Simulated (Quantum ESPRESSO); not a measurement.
## Ir: geometry relaxation (part 2 of 2)

Ir (2 atoms in the cell); Kohn-Sham DFT of a periodic cell, PBEsol, GBRV 1.5 PBEsol, no spin polarisation (Quantum ESPRESSO 7.5); cutoff 612.26 eV, 11×11×6 k-mesh, fermi-dirac of 0.05 eV. The structure derives from a Materials Project entry.

Geometry of the input (Å; fractional positions):
```
2.7514  -0.0275  0.0000
-1.3995  2.3965  0.0000
0.0000  0.0000  4.4623
Ir 0.3333  0.6667  0.2500
Ir 0.6667  0.3333  0.7500
```

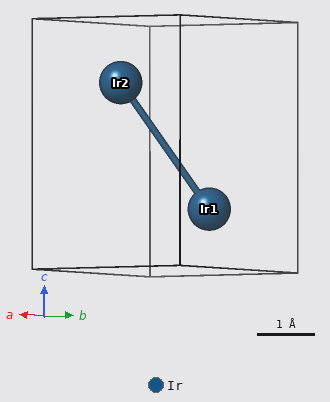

*The geometry at step 2 of the log (ball-and-stick view of the cell of the calculation, seen at an oblique angle; atoms are numbered from 1 in the order of the input).*

What the program printed, continued:
```
     CASE: energy            _new < energy            _old

     WARNING: bfgs curvature condition failed, Theta= 0.974
     new trust radius        =       0.0010174390 bohr
     new conv_thr            =            4.0E-12 Ry

ATOMIC_POSITIONS (bohr)
Ir              -0.0280778128        3.0019278496        2.1081264972
Ir               2.5827254582        1.4748451744        6.3243794915

     NEW-OLD atomic charge density approx. for the potential

     negative rho (up, down):  6.289E-01 0.000E+00

     Self-consistent Calculation

     iteration #  1     ecut=    45.00 Ry     beta= 0.50
     Davidson diagonalization with overlap
     ethr =  1.00E-06,  avg # of iterations =  2.0

     Threshold (ethr) on eigenvalues was too large:
     Diagonalizing with lowered threshold

     Davidson diagonalization with overlap
     ethr =  1.88E-09,  avg # of iterations =  3.2

     negative rho (up, down):  6.289E-01 0.000E+00

     total energy              =    -363.30811642 Ry
     estimated scf accuracy    <       0.00000040 Ry

     iteration #  2     ecut=    45.00 Ry     beta= 0.50
     Davidson diagonalization with overlap
     ethr =  1.33E-09,  avg # of iterations =  1.7

     negative rho (up, down):  6.289E-01 0.000E+00

     total energy              =    -363.30811642 Ry
     estimated scf accuracy    <       0.00000005 Ry

     iteration #  3     ecut=    45.00 Ry     beta= 0.50
     Davidson diagonalization with overlap
     ethr =  1.63E-10,  avg # of iterations =  1.8

     negative rho (up, down):  6.289E-01 0.000E+00

     total energy              =    -363.30811643 Ry
     estimated scf accuracy    <          2.3E-09 Ry

     iteration #  4     ecut=    45.00 Ry     beta= 0.50
     Davidson diagonalization with overlap
     ethr =  7.67E-12,  avg # of iterations =  2.0

     negative rho (up, down):  6.289E-01 0.000E+00

     total energy              =    -363.30811643 Ry
     estimated scf accuracy    <          2.3E-11 Ry

     iteration #  5     ecut=    45.00 Ry     beta= 0.50
     Davidson diagonalization with overlap
     ethr =  1.00E-13,  avg # of iterations =  2.2

     negative rho (up, down):  6.289E-01 0.000E+00

     End of self-consistent calculation

     Number of k-points >= 100: set verbosity='high' to print the bands.

     the Fermi energy is    23.8143 ev

!    total energy              =    -363.30811643 Ry
     estimated scf accuracy    <          3.4E-12 Ry
     smearing contrib. (-TS)   =      -0.00189096 Ry
     internal energy E=F+TS    =    -363.30622547 Ry

     The total energy is F=E-TS. E is the sum of the following terms:
     one-electron contribution =     -18.06938730 Ry
     hartree contribution      =      36.28286354 Ry
     xc contribution           =    -100.29844817 Ry
     ewald contribution        =    -281.22125354 Ry

     convergence has been achieved in   5 iterations

     negative rho (up, down):  6.289E-01 0.000E+00

     Forces acting on atoms (cartesian axes, Ry/au):

     atom    1 type  1   force =     0.00057802    0.00001278    0.00000000
     atom    2 type  1   force =    -0.00057802   -0.00001278    0.00000000

     Total force =     0.000818     Total SCF correction =     0.000002

     Computing stress (Cartesian axis) and pressure

     negative rho (up, down):  6.289E-01 0.000E+00
          total   stress  (Ry/bohr**3)                   (kbar)     P=     -122.36
  -0.00082119   0.00025479   0.00000000         -120.80       37.48        0.00
   0.00025479  -0.00080751   0.00000000           37.48     -118.79        0.00
   0.00000000   0.00000000  -0.00086664            0.00        0.00     -127.49

     Energy error            =      1.4E-06 Ry
     Gradient error          =      5.8E-04 Ry/Bohr

     number of scf cycles    =   3
     number of bfgs steps    =   2

     energy             old  =    -363.3081150657 Ry
     energy             new  =    -363.3081164275 Ry

     CASE: energy            _new < energy            _old

     new trust radius        =       0.0015261585 bohr
     new conv_thr            =            4.0E-12 Ry

ATOMIC_POSITIONS (bohr)
Ir              -0.0265521719        3.0019675937        2.1081264972
Ir               2.5811998173        1.4748054303        6.3243794915

     NEW-OLD atomic charge density approx. for the potential

     negative rho (up, down):  6.289E-01 0.000E+00

     Self-consistent Calculation

     iteration #  1     ecut=    45.00 Ry     beta= 0.50
     Davidson diagonalization with overlap
     ethr =  1.00E-06,  avg # of iterations =  2.6

     Threshold (ethr) on eigenvalues was too large:
     Diagonalizing with lowered threshold

     Davidson diagonalization with overlap
     ethr =  3.91E-09,  avg # of iterations =  3.0

     negative rho (up, down):  6.289E-01 0.000E+00

     total energy              =    -363.30811776 Ry
     estimated scf accuracy    <       0.00000090 Ry

     iteration #  2     ecut=    45.00 Ry     beta= 0.50
     Davidson diagonalization with overlap
     ethr =  3.01E-09,  avg # of iterations =  1.8

     negative rho (up, down):  6.289E-01 0.000E+00

     total energy              =    -363.30811777 Ry
     estimated scf accuracy    <       0.00000011 Ry

     iteration #  3     ecut=    45.00 Ry     beta= 0.50
     Davidson diagonalization with overlap
     ethr =  3.67E-10,  avg # of iterations =  1.8

     negative rho (up, down):  6.289E-01 0.000E+00

     total energy              =    -363.30811777 Ry
     estimated scf accuracy    <          5.2E-09 Ry

     iteration #  4     ecut=    45.00 Ry     beta= 0.50
     Davidson diagonalization with overlap
     ethr =  1.74E-11,  avg # of iterations =  2.1

     negative rho (up, down):  6.289E-01 0.000E+00

     total energy              =    -363.30811778 Ry
     estimated scf accuracy    <          5.4E-11 Ry

     iteration #  5     ecut=    45.00 Ry     beta= 0.50
     Davidson diagonalization with overlap
     ethr =  1.79E-13,  avg # of iterations =  2.2

     negative rho (up, down):  6.289E-01 0.000E+00

     total energy              =    -363.30811778 Ry
     estimated scf accuracy    <          6.6E-12 Ry

     iteration #  6     ecut=    45.00 Ry     beta= 0.50
     Davidson diagonalization with overlap
     ethr =  1.00E-13,  avg # of iterations =  1.0

     negative rho (up, down):  6.289E-01 0.000E+00

     End of self-consistent calculation

     Number of k-points >= 100: set verbosity='high' to print the bands.

     the Fermi energy is    23.8143 ev

!    total energy              =    -363.30811778 Ry
     estimated scf accuracy    <          6.1E-14 Ry
     smearing contrib. (-TS)   =      -0.00189032 Ry
     internal energy E=F+TS    =    -363.30622746 Ry

     The total energy is F=E-TS. E is the sum of the following terms:
     one-electron contribution =     -18.06884643 Ry
     hartree contribution      =      36.28266721 Ry
     xc contribution           =    -100.29845183 Ry
     ewald contribution        =    -281.22159641 Ry

     convergence has been achieved in   6 iterations

     negative rho (up, down):  6.289E-01 0.000E+00

     Forces acting on atoms (cartesian axes, Ry/au):

     atom    1 type  1   force =     0.00030541   -0.00000661    0.00000000
     atom    2 type  1   force =    -0.00030541    0.00000661    0.00000000

     Total force =     0.000432     Total SCF correction =     0.000000

     Computing stress (Cartesian axis) and pressure

     negative rho (up, down):  6.289E-01 0.000E+00
          total   stress  (Ry/bohr**3)                   (kbar)     P=     -122.38
  -0.00082140   0.00025400   0.00000000         -120.83       37.36        0.00
   0.00025400  -0.00080755   0.00000000           37.36     -118.79        0.00
   0.00000000   0.00000000  -0.00086672            0.00        0.00     -127.50

     Energy error            =      1.3E-06 Ry
     Gradient error          =      3.1E-04 Ry/Bohr

     bfgs converged in   4 scf cycles and   3 bfgs steps
     (criteria: energy <  1.0E-05 Ry, force <  4.0E-04 Ry/Bohr)

     End of BFGS Geometry Optimization

     Final energy             =    -363.3081177758 Ry

     File ./tmp/pwscf.bfgs deleted, as requested
Begin final coordinates

ATOMIC_POSITIONS (bohr)
Ir              -0.0265521719        3.0019675937        2.1081264972
Ir               2.5811998173        1.4748054303        6.3243794915
End final coordinates

=------------------------------------------------------------------------------=
   JOB DONE.
=------------------------------------------------------------------------------=
```

Trajectory as extended XYZ (Å, eV, eV/Å), 4 frames, from step=0 to step=3:
```
2
Lattice="2.7514 -0.0275 0.0000 -1.3995 2.3965 0.0000 0.0000 0.0000 4.4623" Properties=species:S:1:pos:R:3:forces:R:3 step=0 energy=-4943.05870
Ir   -0.0159    1.5885    1.1156    0.0238   0.0011   0.0000
Ir    1.3677    0.7805    3.3467   -0.0238  -0.0011   0.0000
2
Lattice="2.7514 -0.0275 0.0000 -1.3995 2.3965 0.0000 0.0000 0.0000 4.4623" Properties=species:S:1:pos:R:3:forces:R:3 step=1 energy=-4943.05872
Ir   -0.0154    1.5885    1.1156    0.0195   0.0007   0.0000
Ir    1.3673    0.7805    3.3467   -0.0195  -0.0007   0.0000
2
Lattice="2.7514 -0.0275 0.0000 -1.3995 2.3965 0.0000 0.0000 0.0000 4.4623" Properties=species:S:1:pos:R:3:forces:R:3 step=2 energy=-4943.05874
Ir   -0.0149    1.5886    1.1156    0.0149   0.0003   0.0000
Ir    1.3667    0.7805    3.3467   -0.0149  -0.0003   0.0000
2
Lattice="2.7514 -0.0275 0.0000 -1.3995 2.3965 0.0000 0.0000 0.0000 4.4623" Properties=species:S:1:pos:R:3:forces:R:3 step=3 energy=-4943.05876
Ir   -0.0141    1.5886    1.1156    0.0079  -0.0002   0.0000
Ir    1.3659    0.7804    3.3467   -0.0079   0.0002   0.0000
```

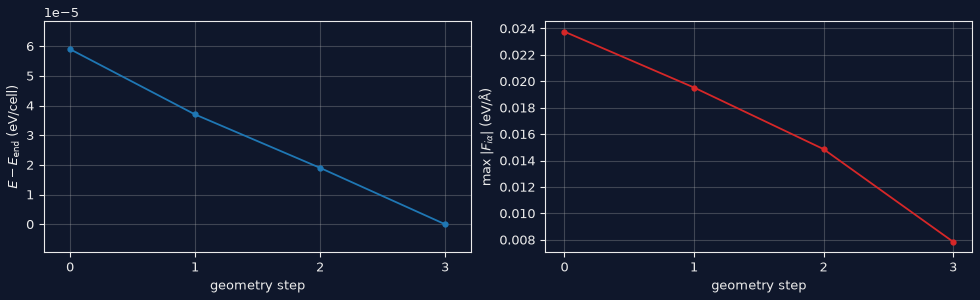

*Progress of the relaxation, step by step (steps are counted from 0).*

Over 3 geometry steps the energy falls by 0.1 meV per cell of the calculation. Largest force component: 0.024 eV/Å at the start, 0.0079 eV/Å at the end. The atoms keep their places (all moves are under 0.005 Å). The cell doesn't change. The space group stays P2_1/m (No. 11). (Atoms are counted from 1 in the order of the input.)

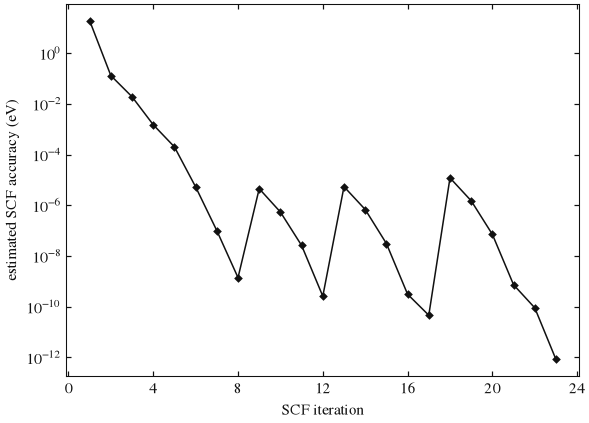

*Convergence of the self-consistent field: estimated SCF accuracy against the iteration.*

The field takes 23 iterations in all.

Timing: the PBEsol relaxation behind this (2 atoms in its input) needed 98 s (wall time) on 2 MPI ranks of Arm Neoverse V2. Command: `OMP_NUM_THREADS=1 mpirun -n 2 pw.x -nk 2 -in pw.in > pw.out`. The host was shared, so the time is rough.
